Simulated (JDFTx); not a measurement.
**Geometry relaxation of TiRh (part 2 of 2)**

TiRh (Pm-3m, 2 atoms in the cell); Kohn-Sham DFT of a periodic cell, r2SCAN, SG15-PBE-1.2, no spin polarisation (JDFTx 1.7.0 (patched build)); cutoff 1088.45 eV, 3×3×3 k-mesh, fermi-dirac of 0.05 eV. The structure derives from a Materials Project entry. The settings are looser than a standard set-up, so the numbers are not reference values.

Geometry of the input (Å; fractional positions):
```
3.1152  0.0000  0.0000
0.0000  3.1152  0.0000
0.0000  0.0000  3.1152
Rh 0.0000  0.0000  0.0000
Ti 0.5000  0.5000  0.5000
```

Log, continued:
```
-------- Electronic minimization -----------
Will mix electronic and kinetic density at each iteration.
	FillingsUpdate:  mu: +0.708367347  nElectrons: 29.000000
	FillingsUpdate:  mu: +0.757925000  nElectrons: 29.000000
SCF: Cycle:  0   F: -166.238349349461771   dF: +4.414e-02   |Residual|: 9.090e-01   |deigs|: 1.516e-03
	FillingsUpdate:  mu: +0.745115730  nElectrons: 29.000000
SCF: Cycle:  1   F: -166.226257439184025   dF: +1.209e-02   |Residual|: 6.626e-01   |deigs|: 4.775e-02
	FillingsUpdate:  mu: +0.741221289  nElectrons: 29.000000
SCF: Cycle:  2   F: -166.307024609283104   dF: -8.077e-02   |Residual|: 2.229e-01   |deigs|: 2.986e-02
	FillingsUpdate:  mu: +0.738884547  nElectrons: 29.000000
SCF: Cycle:  3   F: -166.312583758904026   dF: -5.559e-03   |Residual|: 3.015e-02   |deigs|: 6.431e-03
	FillingsUpdate:  mu: +0.739353588  nElectrons: 29.000000
SCF: Cycle:  4   F: -166.312496538638186   dF: +8.722e-05   |Residual|: 2.934e-02   |deigs|: 6.686e-04
	FillingsUpdate:  mu: +0.739618536  nElectrons: 29.000000
SCF: Cycle:  5   F: -166.312610687185355   dF: -1.141e-04   |Residual|: 4.345e-03   |deigs|: 8.397e-04
	FillingsUpdate:  mu: +0.739532363  nElectrons: 29.000000
SCF: Cycle:  6   F: -166.312601651580508   dF: +9.036e-06   |Residual|: 6.564e-03   |deigs|: 2.755e-04
	FillingsUpdate:  mu: +0.739582296  nElectrons: 29.000000
SCF: Cycle:  7   F: -166.312611642191001   dF: -9.991e-06   |Residual|: 1.380e-03   |deigs|: 1.738e-04
	FillingsUpdate:  mu: +0.739586167  nElectrons: 29.000000
SCF: Cycle:  8   F: -166.312612137647733   dF: -4.955e-07   |Residual|: 3.970e-04   |deigs|: 5.842e-05
	FillingsUpdate:  mu: +0.739587873  nElectrons: 29.000000
SCF: Cycle:  9   F: -166.312612176980565   dF: -3.933e-08   |Residual|: 1.536e-04   |deigs|: 1.019e-05
	FillingsUpdate:  mu: +0.739586382  nElectrons: 29.000000
SCF: Cycle: 10   F: -166.312612180405353   dF: -3.425e-09   |Residual|: 6.524e-05   |deigs|: 3.987e-06
	FillingsUpdate:  mu: +0.739585705  nElectrons: 29.000000
SCF: Cycle: 11   F: -166.312612181644766   dF: -1.239e-09   |Residual|: 1.716e-05   |deigs|: 1.364e-06
	FillingsUpdate:  mu: +0.739586298  nElectrons: 29.000000
SCF: Cycle: 12   F: -166.312612181883907   dF: -2.391e-10   |Residual|: 5.095e-05   |deigs|: 1.485e-06
	FillingsUpdate:  mu: +0.739586258  nElectrons: 29.000000
SCF: Cycle: 13   F: -166.312612181985770   dF: -1.019e-10   |Residual|: 5.352e-05   |deigs|: 6.267e-08
SCF: Converged (|Delta E|<1.000000e-09 for 2 iters).

Setting wave functions to eigenvectors of Hamiltonian
# Lattice vectors:
R =
[       5.8083            0            0  ]
[            0       5.8083            0  ]
[            0            0       5.8083  ]
unit cell volume = 195.951

# Strain tensor in Cartesian coordinates:
[   -0.0133485            0            0  ]
[            0   -0.0133485            0  ]
[            0            0   -0.0133485  ]

# Stress tensor in Cartesian coordinates [Eh/a0^3]:
[ -7.16063e-06            0            0  ]
[            0 -7.16063e-06            0  ]
[            0            0 -7.16063e-06  ]

# Ionic positions in cartesian coordinates:
ion Rh  -0.000000000024667  -0.000000000024667  -0.000000000024667 1
ion Ti   2.904148657472974   2.904148657472974   2.904148657472974 1

# Forces in Cartesian coordinates:
force Rh   0.000000000000000   0.000000000000000   0.000000000000000 1
force Ti  -0.000000000000000  -0.000000000000000  -0.000000000000000 1

# Energy components:
   Eewald =     -133.9239023086928171
       EH =       29.4987572979578125
     Eloc =      -95.0233055096005756
      Enl =       -5.2653469319992805
      Exc =      -18.1906402778857057
       KE =       56.5940251287097738
-------------------------------------
     Etot =     -166.3104126015108193
       TS =        0.0021995804749519
-------------------------------------
        F =     -166.3126121819857701

LatticeMinimize: Iter:   2  F: -166.312612181985770  |grad|_K:  4.128e-04  alpha:  1.000e+00  linmin:  1.000e+00

-------- Electronic minimization -----------
Will mix electronic and kinetic density at each iteration.
	FillingsUpdate:  mu: +0.739586258  nElectrons: 29.000000
	FillingsUpdate:  mu: +0.738176106  nElectrons: 29.000000
SCF: Cycle:  0   F: -166.312557426780614   dF: +3.356e-05   |Residual|: 2.475e-02   |deigs|: 1.104e-06
	FillingsUpdate:  mu: +0.738542642  nElectrons: 29.000000
SCF: Cycle:  1   F: -166.312500581209747   dF: +5.685e-05   |Residual|: 2.268e-02   |deigs|: 1.308e-03
	FillingsUpdate:  mu: +0.738702871  nElectrons: 29.000000
SCF: Cycle:  2   F: -166.312603288293786   dF: -1.027e-04   |Residual|: 7.517e-03   |deigs|: 8.937e-04
	FillingsUpdate:  mu: +0.738752071  nElectrons: 29.000000
SCF: Cycle:  3   F: -166.312612743203516   dF: -9.455e-06   |Residual|: 1.163e-03   |deigs|: 2.224e-04
	FillingsUpdate:  mu: +0.738749157  nElectrons: 29.000000
SCF: Cycle:  4   F: -166.312612802938730   dF: -5.974e-08   |Residual|: 8.212e-04   |deigs|: 7.228e-06
	FillingsUpdate:  mu: +0.738728938  nElectrons: 29.000000
SCF: Cycle:  5   F: -166.312612885989438   dF: -8.305e-08   |Residual|: 1.943e-04   |deigs|: 3.001e-05
	FillingsUpdate:  mu: +0.738726438  nElectrons: 29.000000
SCF: Cycle:  6   F: -166.312612888376435   dF: -2.387e-09   |Residual|: 1.052e-04   |deigs|: 3.066e-06
	FillingsUpdate:  mu: +0.738726910  nElectrons: 29.000000
SCF: Cycle:  7   F: -166.312612891273034   dF: -2.897e-09   |Residual|: 4.336e-05   |deigs|: 2.842e-06
	FillingsUpdate:  mu: +0.738725655  nElectrons: 29.000000
SCF: Cycle:  8   F: -166.312612891536901   dF: -2.639e-10   |Residual|: 1.823e-05   |deigs|: 1.870e-06
	FillingsUpdate:  mu: +0.738725078  nElectrons: 29.000000
SCF: Cycle:  9   F: -166.312612891604488   dF: -6.759e-11   |Residual|: 6.920e-06   |deigs|: 7.720e-07
SCF: Converged (|Delta E|<1.000000e-09 for 2 iters).

Setting wave functions to eigenvectors of Hamiltonian
# Lattice vectors:
R =
[      5.81017            0            0  ]
[            0      5.81017            0  ]
[            0            0      5.81017  ]
unit cell volume = 196.141

# Strain tensor in Cartesian coordinates:
[   -0.0130297            0            0  ]
[            0   -0.0130297            0  ]
[            0            0   -0.0130297  ]

# Stress tensor in Cartesian coordinates [Eh/a0^3]:
[ -3.01547e-07            0            0  ]
[            0 -3.01547e-07            0  ]
[            0            0 -3.01547e-07  ]

# Ionic positions in cartesian coordinates:
ion Rh  -0.000000000024674  -0.000000000024674  -0.000000000024674 1
ion Ti   2.905087056460446   2.905087056460446   2.905087056460446 1

# Forces in Cartesian coordinates:
force Rh  -0.000000000000000  -0.000000000000000   0.000000000000000 1
force Ti   0.000000000000000   0.000000000000000   0.000000000000000 1

# Energy components:
   Eewald =     -133.8806423127335279
       EH =       29.5194380192501491
     Eloc =      -95.0857617861011875
      Enl =       -5.2654782159449267
      Exc =      -18.1897087698646800
       KE =       56.5917401389801213
-------------------------------------
     Etot =     -166.3104129264140738
       TS =        0.0021999651904190
-------------------------------------
        F =     -166.3126128916044877

LatticeMinimize: Iter:   3  F: -166.312612891604488  |grad|_K:  1.740e-05  alpha:  1.000e+00  linmin: -1.000e+00

-------- Electronic minimization -----------
Will mix electronic and kinetic density at each iteration.
	FillingsUpdate:  mu: +0.738725078  nElectrons: 29.000000
	FillingsUpdate:  mu: +0.738667606  nElectrons: 29.000000
SCF: Cycle:  0   F: -166.312612791705533   dF: +6.418e-08   |Residual|: 9.946e-04   |deigs|: 1.746e-09
	FillingsUpdate:  mu: +0.738682182  nElectrons: 29.000000
SCF: Cycle:  1   F: -166.312612698060605   dF: +9.364e-08   |Residual|: 9.466e-04   |deigs|: 5.477e-05
	FillingsUpdate:  mu: +0.738688625  nElectrons: 29.000000
[... 2 further cycles ...]
SCF: Cycle:  4   F: -166.312612892158313   dF: -1.323e-10   |Residual|: 2.876e-05   |deigs|: 4.378e-07
	FillingsUpdate:  mu: +0.738689666  nElectrons: 29.000000
SCF: Cycle:  5   F: -166.312612892256794   dF: -9.848e-11   |Residual|: 1.272e-05   |deigs|: 1.753e-06
SCF: Converged (|Delta E|<1.000000e-09 for 2 iters).

Setting wave functions to eigenvectors of Hamiltonian
# Lattice vectors:
R =
[      5.81025            0            0  ]
[            0      5.81025            0  ]
[            0            0      5.81025  ]
unit cell volume = 196.148

# Strain tensor in Cartesian coordinates:
[   -0.0130168            0            0  ]
[            0   -0.0130168            0  ]
[            0            0   -0.0130168  ]

# Stress tensor in Cartesian coordinates [Eh/a0^3]:
[  1.24188e-07            0            0  ]
[            0  1.24188e-07            0  ]
[            0            0  1.24188e-07  ]

# Ionic positions in cartesian coordinates:
ion Rh  -0.000000000024675  -0.000000000024675  -0.000000000024675 1
ion Ti   2.905125175770399   2.905125175770399   2.905125175770399 1

# Forces in Cartesian coordinates:
force Rh  -0.000000000000000   0.000000000000000   0.000000000000000 1
force Ti   0.000000000000000   0.000000000000000  -0.000000000000000 1

# Energy components:
   Eewald =     -133.8788856112513201
       EH =       29.5203093466985820
     Eloc =      -95.0883480934336944
      Enl =       -5.2654819334838203
      Exc =      -18.1896752482002135
       KE =       56.5916686337687338
-------------------------------------
     Etot =     -166.3104129059017282
       TS =        0.0021999863550698
-------------------------------------
        F =     -166.3126128922567943

LatticeMinimize: Iter:   4  F: -166.312612892256794  |grad|_K:  7.167e-06  alpha:  1.000e+00  linmin:  1.000e+00
LatticeMinimize: Converged (|Delta F|<1.000000e-06 for 2 iters).

Dumping 'run.eigStats' ...
	eMin: -2.283016 at state 0 ( [ +0.000000 +0.000000 +0.000000 ] spin 0 )
	HOMO: +0.708073 at state 1 ( [ +0.000000 +0.000000 +0.333333 ] spin 0 )
	mu  : +0.738690
	LUMO: +0.740119 at state 2 ( [ +0.000000 +0.333333 +0.333333 ] spin 0 )
	eMax: +1.233667 at state 1 ( [ +0.000000 +0.000000 +0.333333 ] spin 0 )
	HOMO-LUMO gap: +0.032047
	Optical gap  : +0.051842 at state 1 ( [ +0.000000 +0.000000 +0.333333 ] spin 0 )
Done!
```

Trajectory as extended XYZ (Å, eV, eV/Å), 5 frames, from step=0 to step=4:
```
2
Lattice="3.1152 0.0000 0.0000 0.0000 3.1152 0.0000 0.0000 0.0000 3.1152" Properties=species:S:1:pos:R:3:forces:R:3 step=0 energy=-4525.56783
Rh    0.0000    0.0000    0.0000    0.0000   0.0000   0.0000
Ti    1.5576    1.5576    1.5576    0.0000   0.0000   0.0000
2
Lattice="3.1104 0.0000 0.0000 0.0000 3.1104 0.0000 0.0000 0.0000 3.1104" Properties=species:S:1:pos:R:3:forces:R:3 step=1 energy=-4525.57413
Rh    0.0000    0.0000    0.0000    0.0000   0.0000   0.0000
Ti    1.5552    1.5552    1.5552    0.0000   0.0000   0.0000
2
Lattice="3.0736 0.0000 0.0000 0.0000 3.0736 0.0000 0.0000 0.0000 3.0736" Properties=species:S:1:pos:R:3:forces:R:3 step=2 energy=-4525.59673
Rh    0.0000    0.0000    0.0000    0.0000   0.0000   0.0000
Ti    1.5368    1.5368    1.5368    0.0000   0.0000   0.0000
2
Lattice="3.0746 0.0000 0.0000 0.0000 3.0746 0.0000 0.0000 0.0000 3.0746" Properties=species:S:1:pos:R:3:forces:R:3 step=3 energy=-4525.59675
Rh    0.0000    0.0000    0.0000    0.0000   0.0000   0.0000
Ti    1.5373    1.5373    1.5373    0.0000   0.0000   0.0000
2
Lattice="3.0747 0.0000 0.0000 0.0000 3.0747 0.0000 0.0000 0.0000 3.0747" Properties=species:S:1:pos:R:3:forces:R:3 step=4 energy=-4525.59675
Rh    0.0000    0.0000    0.0000    0.0000   0.0000   0.0000
Ti    1.5373    1.5373    1.5373    0.0000   0.0000   0.0000
```

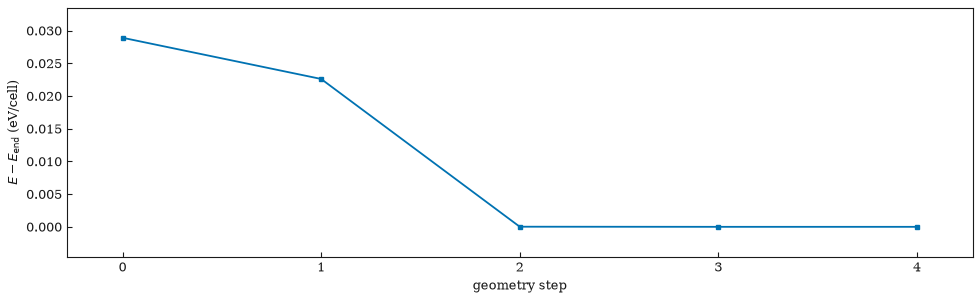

Figure 1. Progress of the relaxation, step by step (steps are counted from 0).

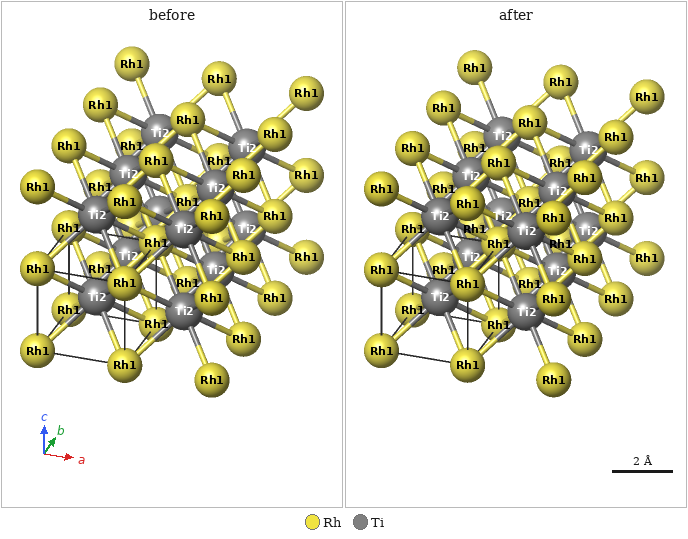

Figure 2. Before (left) and after (right) the relaxation, at one scale (ball-and-stick view of the cell of the calculation, repeated 2 × 3 × 2, seen at an oblique angle). No atom moves by more than 0.005 Å relative to the cell. The drawn cell changes as follows: a = b = c 3.115 → 3.075 Å (−1.3 %); the volume changes by −3.9 %. Among the contacts that change: Rh1–Ti2 2.698 → 2.663 Å. The space group stays Pm-3m (No. 221). The energy falls by 28.9 meV per cell of the calculation in 4 geometry steps. All forces vanish by symmetry, so only the cell relaxes. (Atoms are counted from 1 in the order of the input.)

Results in brief:

- outcome: converged
- space group (tolerance 0.01 Å): Pm-3m (221)
- electrons treated: 29
- free energy: −4525.5967 eV
- Fermi energy: 20.101 eV
- gap on the k-point mesh: none (metallic)
- pressure: 0.00 GPa
- final volume: 29.07 Å³
- largest force (length of the vector) at the end: under 0.001 eV/Å
- final cell: a = 3.075 Å, b = 3.075 Å, c = 3.075 Å, α = 90.00°, β = 90.00°, γ = 90.00°

Settings chosen away from the usual ones: functional set to r2SCAN. The settings depart from the standard set-up of this series, which can bear on the numbers. Points of doubt noted for this run: coarse mesh; metagga forces on grid.
